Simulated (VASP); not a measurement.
**ZrO2: dielectric calculation (part 1 of 2)**

- system: ZrO2 (P2₁/c, 12 atoms in the cell)
- method: Kohn-Sham DFT of a periodic cell, PBE, VASP PAW PBE potentials, recommended, no spin polarisation (VASP 6.6.1)

The structure derives from an entry of the Crystallography Open Database. It belongs to a series of runs on one base structure; here: grid = ENCUT=520 k=3x3x3 EDIFF=1e-08 PREC=Accurate LREAL=False SIGMA=0.01.

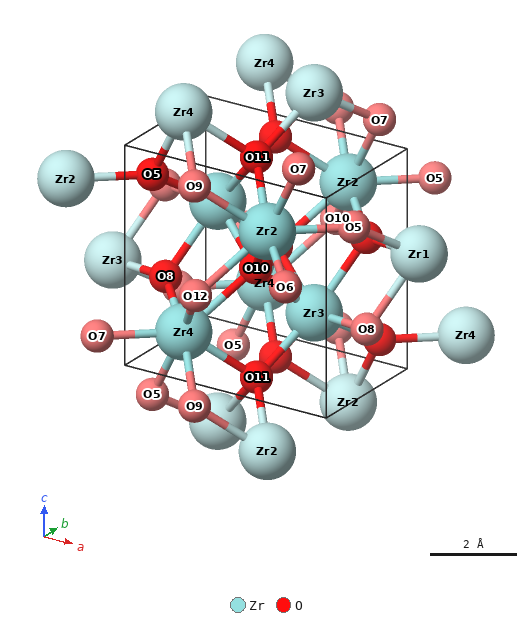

Figure 1. The input geometry (ball-and-stick view of the cell of the calculation, seen slightly off an axis; neighbours outside the cell are drawn fainter; atoms are numbered from 1 in the order of the input).

## INCAR
```
PREC = Accurate
ENCUT = 520
EDIFF = 1E-8
ISMEAR = 0
SIGMA = 0.01
LREAL = F
LASPH = T
NELM = 100
ALGO = Normal
ISIF = 2
LWAVE = F
LCHARG = F
GGA = PE
LEPSILON = T
```

## KPOINTS
```
Automatic mesh
0
Gamma
  3 3 3
```

## POSCAR
```
ZrO2
1.0
    5.1487000000      0.0000000000      0.0000000000
    0.0000000000      5.2023000000      0.0000000000
   -0.8477618041      0.0000000000      5.2551587544
Zr O
4 8
Direct
    0.2762000000      0.4603000000      0.7090000000
    0.7238000000      0.9603000000      0.7910000000
    0.7238000000      0.5397000000      0.2910000000
    0.2762000000      0.0397000000      0.2090000000
    0.0694000000      0.1685000000      0.8463000000
    0.9306000000      0.6685000000      0.6537000000
    0.9306000000      0.8315000000      0.1537000000
    0.0694000000      0.3315000000      0.3463000000
    0.4490000000      0.7441000000      0.9792000000
    0.5510000000      0.2441000000      0.5208000000
    0.5510000000      0.2559000000      0.0208000000
    0.4490000000      0.7559000000      0.4792000000
```

Hardware: 1 thread of Intel Xeon (Granite Rapids), 64 GiB of memory available, shared host.

Command:
```bash
cat potpaw_PBE.64/Zr_sv/POTCAR potpaw_PBE.64/O/POTCAR > POTCAR
mpirun -np 1 vasp_std > vasp.out
```

## OSZICAR
```
N       E                     dE             d eps       ncg     rms          rms(c)
DAV:   1     0.963256752353E+03    0.96326E+03   -0.54585E+04  1140   0.172E+03
DAV:   2    -0.576586698788E+02   -0.10209E+04   -0.99252E+03  1422   0.479E+02
DAV:   3    -0.133153853566E+03   -0.75495E+02   -0.75152E+02  1503   0.126E+02
DAV:   4    -0.138678514474E+03   -0.55247E+01   -0.55207E+01  1856   0.270E+01
DAV:   5    -0.138937794747E+03   -0.25928E+00   -0.25926E+00  1424   0.435E+00    0.525E+01
DAV:   6    -0.114822530310E+03    0.24115E+02   -0.13502E+02  1474   0.530E+01    0.226E+01
DAV:   7    -0.115068264090E+03   -0.24573E+00   -0.97549E+00  1584   0.129E+01    0.125E+01
DAV:   8    -0.115055275463E+03    0.12989E-01   -0.87035E-01  1456   0.475E+00    0.132E+00
DAV:   9    -0.115047936918E+03    0.73385E-02   -0.20829E-01  1392   0.180E+00    0.716E-01
DAV:  10    -0.115049349342E+03   -0.14124E-02   -0.31407E-02  1424   0.952E-01    0.274E-01
[... 173 further cycles ...]
RMM:   8    -0.166005485676E+01   -0.63838E-03   -0.15806E-03  2885   0.776E-02    0.204E-02
RMM:   9    -0.166065550079E+01   -0.60064E-03   -0.88913E-04  3014   0.435E-02    0.134E-02
RMM:  10    -0.166084766404E+01   -0.19216E-03   -0.49846E-04  2785   0.280E-02    0.234E-03
RMM:  11    -0.166082975788E+01    0.17906E-04   -0.29821E-04  3045   0.168E-02    0.284E-03
RMM:  12    -0.166089563150E+01   -0.65874E-04   -0.19782E-04  2940   0.110E-02    0.113E-03
RMM:  13    -0.166091042357E+01   -0.14792E-04   -0.13010E-04  3019   0.747E-03    0.856E-04
RMM:  14    -0.166092013157E+01   -0.97080E-05   -0.89644E-05  2941   0.551E-03    0.645E-04
RMM:  15    -0.166094763559E+01   -0.27504E-04   -0.56889E-05  2881   0.441E-03    0.565E-04
RMM:  16    -0.166093062725E+01    0.17008E-04   -0.41429E-05  2905   0.360E-03    0.566E-04
RMM:  17    -0.166093448799E+01   -0.38607E-05   -0.29024E-05  2946   0.299E-03    0.539E-04
```

## Parts of OUTCAR
```
PREC = Accurate
   ENCUT = 520
   EDIFF = 1E-8
   ISMEAR = 0
   LREAL = F
   LASPH = T
   NELM = 100
   ISIF = 2
   GGA = PE
   LEPSILON = T

 Found     10 irreducible k-points:

 Following reciprocal coordinates:
            Coordinates               Weight
  0.000000  0.000000  0.000000      1.000000
  0.333333  0.000000  0.000000      2.000000
  0.000000  0.333333  0.000000      2.000000
  0.333333  0.333333  0.000000      4.000000
  0.000000  0.000000  0.333333      2.000000
  0.333333  0.000000  0.333333      2.000000
   k-points           NKPTS =     10   k-points in BZ     NKDIM =     10   number of bands    NBANDS=     57
   number of dos      NEDOS =    301   number of ions     NIONS =     12
   total plane-waves  NPLWV =  64000
   dimension x,y,z NGX =    40 NGY =   40 NGZ =   40
   dimension x,y,z NGXF=    80 NGYF=   80 NGZF=   80
   ions per type =               4   8
   NGX,Y,Z   is equivalent  to a cutoff of  12.92, 12.78, 12.49 a.u.
   NGXF,Y,Z  is equivalent  to a cutoff of  25.83, 25.56, 24.98 a.u.
 SYSTEM =  unknown system
   PREC   = accura    normal or accurate (medium, high low for compatibility)
   ISTART =      0    job   : 0-new  1-cont  2-samecut
   ICHARG =      2    charge: 1-file 2-atom 10-const
   ISPIN  =      1    spin polarized calculation?
   LNONCOLLINEAR =      F non collinear calculations
   LSORBIT =      F    spin-orbit coupling
   LASPH  =      T    aspherical Exc in radial PAW
   ENCUT  =  520.0 eV  38.22 Ry    6.18 a.u.   9.57  9.67  9.90*2*pi/ulx,y,z
   NELM   =    100;   NELMIN=  2; NELMDL= -5     # of ELM steps
   EDIFF  = 0.1E-07   stopping-criterion for ELM
   LREAL  =      F    real-space projection
   EDIFFG = 0.1E-06   stopping-criterion for IOM
   NSW    =      0    number of steps for IOM
   IBRION =     -1    ionic relax: 0-MD 1-quasi-New 2-CG
   NFREE  =      0    steps in history (QN), initial steepest desc. (CG)
   ISIF   =      2    stress and relaxation
   ISYM   =      2    0-nonsym 1-usesym 2-fastsym
   POTIM  = 0.5000    time-step for ionic-motion
   TEBEG  =    0.0;   TEEND  =   0.0 temperature during run
   PSTRESS=    0.0 pullay stress
   NELECT =      96.0000    total number of electrons
   NUPDOWN=      -1.0000    fix difference up-down
   EMIN   =  10.00;   EMAX   =-10.00  energy-range for DOS
   EFERMI =   0.00;   METHOD = LEGACY
   ISMEAR =     0;   SIGMA  =   0.01  broadening in eV -4-tet -1-fermi 0-gaus
   EFERMI_NEDOS =   21; number of points for ismear=-14 and -15
   IALGO  =     38    algorithm
   IMIX   =      4    mixing-type and parameters
     AMIX     =   0.40;   BMIX     =  1.00
     AMIX_MAG =   1.60;   BMIX_MAG =  1.00
  volume/ion in A,a.u.               =      11.73        79.16
  Fermi-wavevector in a.u.,A,eV,Ry     =   1.441028  2.723147 28.253322  2.076561
  Thomas-Fermi vector in A             =   2.559706
   LORBIT       =      0    0 simple, 1 ext, 2 COOP (PROOUT), +10 PAW based schemes
   GGA     = PE    functional components
   LHFCALC =     F    Hartree Fock is set to
   AEXX    =    0.0000 exact exchange contribution
   IVDW    =     0    specifies the selected vdW correction
   LEPSILON=     T    determine dielectric tensor
   LRPA    =     F    only Hartree local field effects (RPA)
 non-spin polarized calculation
 Gauss-broadening in eV      SIGMA  =   0.01
  energy-cutoff  :      520.00
  volume of cell :      140.76
 maximum number of plane-waves:      3812
 NGX is ok and might be reduce to    40
   NGX = 19   NGY = 19   NGZ = 19

--------------------------------------- Ionic step        1  -------------------------------------------

 number of electron      95.9999984 magnetization

 E-fermi :   6.0739     XC(G=0): -11.3432     alpha+bet :-14.8010

 val. band max:        5.9060790706   @ k =   0.0000   0.0000   0.0000
 cond. band min:       9.6726948807   @ k =   0.3333   0.0000   0.3333
 fundamental gap:      3.7666158101
 Fermi energy:         6.0739018843

 k-point     1 :       0.0000    0.0000    0.0000
  band No.  band energies     occupation
      1     -41.6318      2.00000
      2     -41.5698      2.00000
      3     -41.5617      2.00000
      4     -41.5616      2.00000
      5     -20.2796      2.00000
      6     -20.2195      2.00000
      7     -20.2136      2.00000
      8     -19.8717      2.00000
      9     -19.7876      2.00000
     10     -19.7296      2.00000
     11     -19.6730      2.00000
     12     -19.6410      2.00000
     13     -19.6031      2.00000
     14     -19.5700      2.00000
     15     -19.5266      2.00000
     16     -19.4518      2.00000
     17     -11.7099      2.00000
     18     -10.7362      2.00000
     19     -10.5730      2.00000
     20     -10.4827      2.00000
     21      -9.9150      2.00000
     22      -9.8381      2.00000
     23      -9.6253      2.00000
     24      -9.5210      2.00000
     25       0.8823      2.00000
     26       0.8860      2.00000
     27       1.3395      2.00000
     28       1.4872      2.00000
     29       1.4903      2.00000
     30       1.8374      2.00000
     31       2.6812      2.00000
     32       2.8401      2.00000
     33       3.1149      2.00000
     34       3.3083      2.00000
     35       3.3608      2.00000
     36       3.4202      2.00000
     37       4.0190      2.00000
     38       4.0640      2.00000
     39       4.1130      2.00000
     40       4.1567      2.00000
     41       4.2679      2.00000
     42       4.7119      2.00000
     43       4.8041      2.00000
     44       5.0899      2.00000
     45       5.3108      2.00000
     46       5.4050      2.00000
     47       5.6897      2.00000
     48       5.9061      2.00000
     49       9.9363      0.00000
     50      10.2797      0.00000
     51      10.5579      0.00000
     52      10.8303      0.00000
     53      10.9136      0.00000
     54      11.3093      0.00000
     55      11.4073      0.00000
     56      11.7161      0.00000
     57      11.7654      0.00000

 k-point     2 :       0.3333    0.0000    0.0000
  band No.  band energies     occupation
      1     -41.6160      2.00000
      2     -41.5774      2.00000
      3     -41.5733      2.00000
      4     -41.5582      2.00000
      5     -20.1954      2.00000
      6     -20.1241      2.00000
      7     -20.1053      2.00000
      8     -19.9362      2.00000
      9     -19.7985      2.00000
     10     -19.7446      2.00000
     11     -19.7335      2.00000
     12     -19.7093      2.00000
     13     -19.6087      2.00000
     14     -19.6003      2.00000
     15     -19.5591      2.00000
     16     -19.5240      2.00000
     17     -11.3193      2.00000
     18     -10.6034      2.00000
     19     -10.5281      2.00000
     20     -10.4914      2.00000
     21     -10.0191      2.00000
     22      -9.8265      2.00000
     23      -9.7871      2.00000
     24      -9.7684      2.00000
     25       0.9105      2.00000
     26       1.2616      2.00000
     27       1.4988      2.00000
     28       1.5045      2.00000
     29       1.6082      2.00000
     30       1.8205      2.00000
     31       2.4763      2.00000
     32       2.5367      2.00000
     33       3.0040      2.00000
     34       3.0960      2.00000
     35       3.4528      2.00000
     36       3.6330      2.00000
     37       3.7304      2.00000
     38       3.9095      2.00000
     39       4.2132      2.00000
     40       4.4739      2.00000
     41       4.4784      2.00000
     42       4.6269      2.00000
     43       4.6782      2.00000
     44       5.0759      2.00000
     45       5.2132      2.00000
     46       5.3410      2.00000
     47       5.4475      2.00000
     48       5.8536      2.00000
     49       9.7135      0.00000
     50      10.2973      0.00000
     51      10.5608      0.00000
     52      10.5686      0.00000
     53      11.1783      0.00000
     54      11.2299      0.00000
     55      11.2709      0.00000
     56      11.5980      0.00000
     57      12.2172      0.00000

 k-point     3 :       0.0000    0.3333    0.0000
  band No.  band energies     occupation
      1     -41.6181      2.00000
      2     -41.5890      2.00000
      3     -41.5599      2.00000
      4     -41.5580      2.00000
      5     -20.1794      2.00000
      6     -20.1385      2.00000
      7     -20.0692      2.00000
      8     -19.9011      2.00000
      9     -19.8770      2.00000
     10     -19.7611      2.00000
     11     -19.7365      2.00000
     12     -19.7004      2.00000
     13     -19.6458      2.00000
     14     -19.6177      2.00000
     15     -19.5379      2.00000
     16     -19.4732      2.00000
     17     -11.2694      2.00000
     18     -10.6425      2.00000
     19     -10.4845      2.00000
     20     -10.4014      2.00000
     21     -10.0722      2.00000
     22      -9.9514      2.00000
     23      -9.8242      2.00000
     24      -9.7445      2.00000
     25       1.0842      2.00000
     26       1.2341      2.00000
     27       1.4106      2.00000
     28       1.7599      2.00000
     29       1.8529      2.00000
     30       2.0385      2.00000
     31       2.3245      2.00000
     32       2.4633      2.00000
     33       2.5471      2.00000
     34       3.1495      2.00000
     35       3.4866      2.00000
     36       3.4993      2.00000
     37       3.6825      2.00000
     38       4.0598      2.00000
     39       4.3837      2.00000
     40       4.4098      2.00000
     41       4.4405      2.00000
     42       4.5309      2.00000
     43       4.9070      2.00000
     44       4.9754      2.00000
     45       5.0000      2.00000
     46       5.1857      2.00000
     47       5.5588      2.00000
     48       5.5728      2.00000
     49      10.4059      0.00000
     50      10.5195      0.00000
     51      10.6065      0.00000
     52      10.7627      0.00000
     53      10.8709      0.00000
     54      11.1649      0.00000
     55      11.4397      0.00000
     56      11.5968      0.00000
     57      11.7597      0.00000

 k-point     4 :       0.3333    0.3333    0.0000
  band No.  band energies     occupation
      1     -41.6060      2.00000
      2     -41.5871      2.00000
      3     -41.5690      2.00000
      4     -41.5627      2.00000
      5     -20.1663      2.00000
      6     -20.1060      2.00000
      7     -20.0392      2.00000
      8     -19.9914      2.00000
      9     -19.9112      2.00000
     10     -19.8106      2.00000
     11     -19.7014      2.00000
     12     -19.6600      2.00000
     13     -19.6116      2.00000
     14     -19.5765      2.00000
     15     -19.5643      2.00000
     16     -19.5170      2.00000
     17     -11.0869      2.00000
     18     -10.6422      2.00000
     19     -10.4852      2.00000
     20     -10.4600      2.00000
     21     -10.1169      2.00000
     22      -9.9787      2.00000
     23      -9.8142      2.00000
     24      -9.7898      2.00000
     25       1.1564      2.00000
     26       1.4848      2.00000
     27       1.6872      2.00000
     28       1.8300      2.00000
     29       1.8960      2.00000
     30       2.1265      2.00000
     31       2.3492      2.00000
     32       2.4792      2.00000
     33       2.8302      2.00000
     34       3.0127      2.00000
     35       3.2519      2.00000
     36       3.4846      2.00000
     37       3.7383      2.00000
     38       3.8909      2.00000
     39       4.0747      2.00000
     40       4.2634      2.00000
     41       4.3888      2.00000
     42       4.5965      2.00000
     43       4.7280      2.00000
     44       4.8930      2.00000
     45       4.9727      2.00000
     46       5.2325      2.00000
     47       5.2685      2.00000
     48       5.4476      2.00000
     49      10.0282      0.00000
     50      10.1950      0.00000
     51      10.5711      0.00000
     52      10.7793      0.00000
```
